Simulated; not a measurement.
**Al2O3: 9 runs along one coordinate**

System: Al2O3 (P-1, 10 atoms in the cell).
Method: DFT LDA, scalar-relativistic, plane waves, PAW, no spin polarisation.

The 9 runs differ only in the geometry, by a shift of atoms along one path in a fixed cell. The shift s is measured from run 5: O6 moves along the Cartesian direction (0.36, 0.79, 0.50), and Al3, Al4, O5, O7, O8, O9 and O10 with it in fixed proportion. The structure derives from a Materials Project entry.

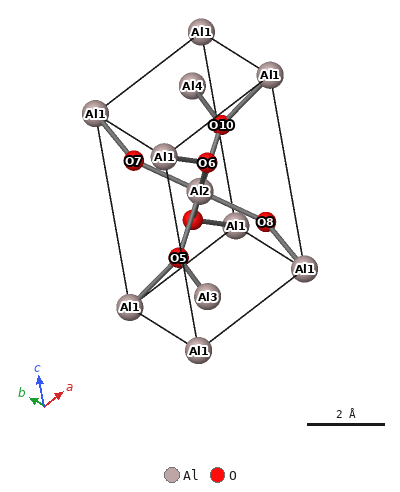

Figure 1. The structure of run 5 (ball-and-stick view of the reduced cell, seen slightly off an axis; atoms are numbered from 1 in the order of the input). An atom can appear more than once, as a periodic image.

## Input of run 5
```yaml
crystal:
  lattice:
    - [2.3856645401, 1.3773640644, 4.4309001691]
    - [-2.3856645401, 1.3773640644, 4.4309001691]
    - [0.0, -2.7547281288, 4.4309001691]
  atoms:
    - { symbol: Al, position: [0.0, 0.0, 0.0] }
    - { symbol: Al, position: [0.5, 0.5, 0.5] }
    - { symbol: Al, position: [0.6966678498, 0.69275023, 0.6915864738] }
    - { symbol: Al, position: [0.3033321502, 0.30724977, 0.3084135262] }
    - { symbol: O, position: [0.3923951335, 0.1137233793, 0.7200962727] }
    - { symbol: O, position: [0.897582131, 0.2808470095, 0.5998685501] }
    - { symbol: O, position: [0.2766875329, 0.6059702174, 0.8900925363] }
    - { symbol: O, position: [0.7233124671, 0.3940297826, 0.1099074637] }
    - { symbol: O, position: [0.102417869, 0.7191529905, 0.4001314499] }
    - { symbol: O, position: [0.6076048665, 0.8862766207, 0.2799037273] }
basis:
  ecutwfc: 420
kpoints:
  mp_grid: { grid: [6, 6, 6] }
hamiltonian:
  xc: lda
scf:
  occupations: { method: gaussian, width: 0.05 }
output:
  forces: true
  stress: true
  eigenvalues: true
```

Command:
```bash
dft run input.yaml --threads 2 --pin off --max-ram 5120MiB --backend cpu --events-out ev --progress --plain --runs-dir out
```

Lattice vectors (Å) and fractional positions of run 5:
```
   2.385665    1.377364    4.430900
  -2.385665    1.377364    4.430900
   0.000000   -2.754728    4.430900
Al  0.000000  0.000000  0.000000
Al  0.500000  0.500000  0.500000
Al  0.696668  0.692750  0.691586
Al  0.303332  0.307250  0.308414
O   0.392395  0.113723  0.720096
O   0.897582  0.280847  0.599869
O   0.276688  0.605970  0.890093
O   0.723312  0.394030  0.109907
O   0.102418  0.719153  0.400131
O   0.607605  0.886277  0.279904
```

Run 4 differs from it as follows:
```diff
-    - { symbol: Al, position: [0.6966678498, 0.69275023, 0.6915864738] }
-    - { symbol: Al, position: [0.3033321502, 0.30724977, 0.3084135262] }
-    - { symbol: O, position: [0.3923951335, 0.1137233793, 0.7200962727] }
-    - { symbol: O, position: [0.897582131, 0.2808470095, 0.5998685501] }
-    - { symbol: O, position: [0.2766875329, 0.6059702174, 0.8900925363] }
-    - { symbol: O, position: [0.7233124671, 0.3940297826, 0.1099074637] }
-    - { symbol: O, position: [0.102417869, 0.7191529905, 0.4001314499] }
-    - { symbol: O, position: [0.6076048665, 0.8862766207, 0.2799037273] }
+    - { symbol: Al, position: [0.6906685192, 0.694586139, 0.6957498952] }
+    - { symbol: Al, position: [0.3093314808, 0.305413861, 0.3042501048] }
+    - { symbol: O, position: [0.3986424439, 0.1036424287, 0.7216115475] }
+    - { symbol: O, position: [0.885052061, 0.2774451703, 0.6090938725] }
+    - { symbol: O, position: [0.2816046469, 0.6029922052, 0.8925416557] }
+    - { symbol: O, position: [0.7183953531, 0.3970077948, 0.1074583443] }
+    - { symbol: O, position: [0.114947939, 0.7225548297, 0.3909061275] }
+    - { symbol: O, position: [0.6013575561, 0.8963575713, 0.2783884525] }
```

## Results, with one run withheld

```tsv
run	shift s of O6 (Å)	free energy per atom, from the lowest run given (meV)	pressure (GPa)	gap on the mesh (eV)	force along the path (eV/Å)
1	−0.1500	72.11	3.61	5.93	12.724
2	−0.1200	38.63	2.04	6.03	9.602
3	−0.0900	14.50	0.91	6.11	6.482
4	−0.0600	?	?	?	?
5	0.0000	0.00	0.23	6.15	−3.507
6	0.0300	16.13	0.97	6.11	−7.305
7	0.0600	44.22	2.24	6.05	−11.492
8	0.0750	63.14	3.09	6.01	−13.767
9	0.0900	85.59	4.09	5.96	−16.185
```

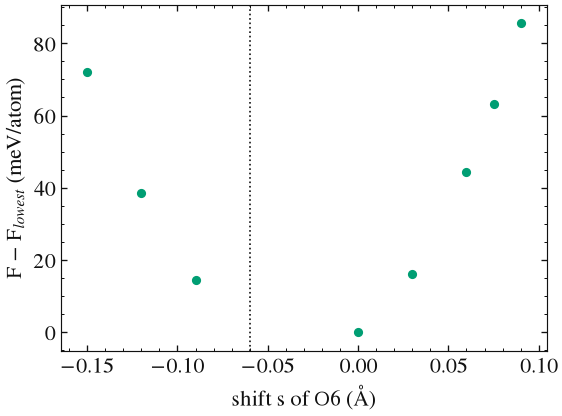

Figure 2. Free energy per atom of the runs given; the dotted line marks run 4.

Estimate the energy of run 4 from the others.

A cubic polynomial in the coordinate, fitted to the 8 runs given, misses them by at most 0.36 meV per atom. With x = s + 0.0131, it reads F = −4.0497 + 201.7 x + 6053.3 x² + 3830.1 x³ (meV per atom). At run 4 it gives −0.59 meV per atom, and the run itself gives −0.20. The slope of the fit gives a force −dF/ds of 3.408 eV/Å along the path (summed over the atoms that move), and the printed forces give 3.305 eV/Å. The fit has its minimum at s = −0.0300 Å. The gap on the mesh lies between 5.93 eV (run 1) and 6.15 eV (run 5); run 4 has 6.15 eV. These are gaps of this functional on this mesh, which can miss the band edges; they aren't the measured gap.

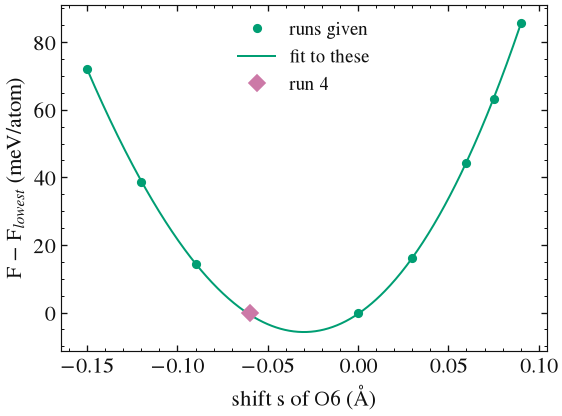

Figure 3. The fit and the withheld run.

## Output, shortened to warnings, some set-up lines, iterations and results (run 4)
```
Basis set: ecut = 420 eV, 1689 PW (Γ)
Symmetry: 2 space group operations
k-points: 112 of 216
Initial density: superposition of atomic densities (neutral atoms: chi_scale 0, normalization atom), corrected by the library's trained network
[...]
SCF iter   1: F=—  HF=-5399.052756 eV  |F-HF|=—  |Δ(HF+E_count)|=         —  Δρ=1.67e-2  dr2=2.11e-1  ethr=1.77e-3  ⟨swp⟩=7.5  Hψ=20900  notcnv=0  defer=41
SCF iter   2: F=—  HF=-5398.988515 eV  |F-HF|=—  |Δ(HF+E_count)|=   6.42e-2  Δρ=3.90e-3  dr2=5.70e-3  ethr=4.40e-4  ⟨swp⟩=2.5  Hψ=7480  notcnv=0  defer=410
SCF iter   3: F=—  HF=-5398.986897 eV  |F-HF|=—  |Δ(HF+E_count)|=   1.62e-3  Δρ=1.90e-3  dr2=1.80e-3  ethr=1.19e-5  ⟨swp⟩=2.1  Hψ=4880  notcnv=0  defer=298
SCF iter   4: F=—  HF=-5398.986278 eV  |F-HF|=—  |Δ(HF+E_count)|=   6.20e-4  Δρ=1.67e-4  dr2=2.12e-5  ethr=3.75e-6  ⟨swp⟩=2.0  Hψ=5682  notcnv=0  defer=298
SCF iter   5: F=—  HF=-5398.986280 eV  |F-HF|=—  |Δ(HF+E_count)|=   2.25e-6  Δρ=1.31e-4  dr2=1.07e-5  ethr=4.41e-8  ⟨swp⟩=2.1  Hψ=5892  notcnv=0  defer=298
SCF iter   6: F=—  HF=-5398.986278 eV  |F-HF|=—  |Δ(HF+E_count)|=   2.50e-6  Δρ=2.17e-5  dr2=2.94e-7  ethr=2.23e-8  ⟨swp⟩=2.1  Hψ=5275  notcnv=0  defer=298
SCF iter   7: F=-5398.986278 eV  HF=-5398.986278 eV  |F-HF|=3.69e-9  |Δ(HF+E_count)|=   1.30e-8  Δρ=4.19e-6  dr2=1.92e-8  ethr=2.08e-10  ⟨swp⟩=10.9  Hψ=17042  notcnv=0
SCF 1 converged in 7 iterations: F = -5398.986278 eV  dr2 = 1.92e-8
SCF converged after 7 iterations
Free energy (F): -5398.986278 eV
Harris-Foulkes:  -5398.986278 eV  (|F-HF|=3.69e-9)
Internal energy: -5398.986278 eV  (E = F + TS)
E sigma→0 (E₀):  -5398.986278 eV
Fermi energy:    9.945404 eV
--- Per-component energies (eV) ---
  E_band       = 27.553679
  E_kinetic    = 1179.656771
  E_local      = -2123.595066  (includes V_loc(G=0)·N_el)
  E_nonlocal   = 339.380308
  E_hartree    = 783.610323
  E_xc         = -604.844578
  E_vxc        = -692.916075  (∫ρ·V_xc dr)
  E_paw        = -2660.823802  (= ΣΔE_a)
  E_vpaw       = -242.210269  (= ΣTr[D̂ρ^β])
  E_aug_tail   = 0.015420  (compensation charges beyond the density's cutoff)
  E_ewald      = -2313.190050
  E_core_change = 0.804395  (= ΣΔE_core)
  E_smearing   = -0.000000  (= −TS)
  E_closure    = -0.000000  (closes the sum)
  Σ components = -5398.986278   (vs F -5398.986278, Δ=0.00e0)
--- Forces (eV/Å), atoms counted from 1 ---
  atom   1  Al     0.00000000     0.00000000     0.00000000
  atom   2  Al     0.00000000     0.00000000     0.00000000
  atom   3  Al     0.44535811     0.37442112    -0.02782855
  atom   4  Al    -0.44535811    -0.37442112     0.02782855
  atom   5  O     -0.57931945     0.13518108     0.15897913
  atom   6  O      0.29463874     0.62658916     0.39734136
  atom   7  O     -0.27904777     0.05861246    -0.28282794
  atom   8  O      0.27904777    -0.05861246     0.28282794
  atom   9  O     -0.29463874    -0.62658916    -0.39734136
  atom  10  O      0.57931945    -0.13518108    -0.15897913
  max |Σ_I F_I| component: 2.78e-17 eV/Å
--- Stress (GPa, compression-positive) ---
        1.234024      -0.358205      -0.787044
       -0.358204      -0.717915      -1.279773
       -0.787046      -1.279772       0.153609
  P = ⅓ Tr σ = 0.2232 GPa (2.232 kbar)
```

Run times: 9 timed runs behind this (LDA single point; inputs of 10 atoms) needed 5.6 to 7.4 s of wall time each (median 6.6 s), on 2 threads of virtual AMD Turin (Zen 5). The hosts were shared, and the program was a development build.
